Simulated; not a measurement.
```
In Se
1.0
    -2.04481    3.54172    0.00000
     0.00000    0.00000  -18.40302
    -2.04481   -3.54172    0.00000
In Se
4 4
Direct
  0.40669 0.82677 0.74002
  0.59331 0.32677 0.25998
  0.40669 0.67323 0.74002
  0.59331 0.17323 0.25998
  0.26009 0.39583 0.59342
  0.73991 0.89583 0.40658
  0.26009 0.10417 0.59342
  0.73991 0.60417 0.40658
```

Space group P2₁/m.

These are results of an electronic-structure code, DFT PBE, scalar-relativistic, plane waves, PAW, not measurements.

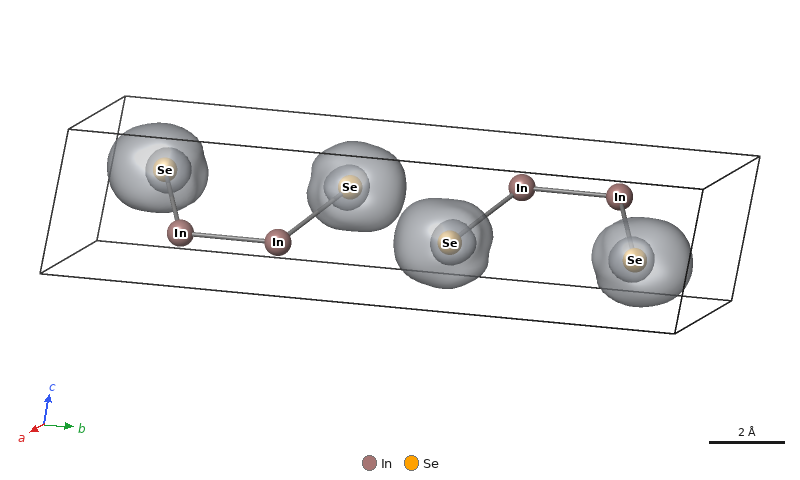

InSe. Isosurface of the ELF at 0.7 (grey), seen slightly off an axis. Core shells and regions of very low density are left out. Sticks mark near contacts.

In a PAW calculation such maps are meaningful between the atoms, not at the nuclei.

> Describe the localisation domains.

The ELF exceeds this value in four regions wrapped around Se (the valence shell of each), counted in one cell of 8 atoms. Any copies at cell faces, edges or corners count once.

Values along the shortest contacts:
In–Se (2.68 Å): the ELF is about 0.50 at the midpoint. In–In (2.83 Å): the ELF reaches about 0.55 near the midpoint.

> Metal or insulator at this level of theory?

It is gapped, with a Kohn–Sham gap of 0.69 eV on the k-point mesh (the band edges may lie off the mesh, which would make the gap smaller).

Cost: a run of the PBE single point behind this (8 atoms in its input) took 83 s of wall time on 2 threads of Intel Xeon at 2.5 GHz (Skylake/Cascade Lake), with a peak memory of 1.3 GiB. Launch command: `dft run input.yaml --threads 2 --pin off --max-ram 5120MiB --backend cpu --events-out ev --progress --plain --runs-dir out`. The host was shared with other jobs. The program was a development build.
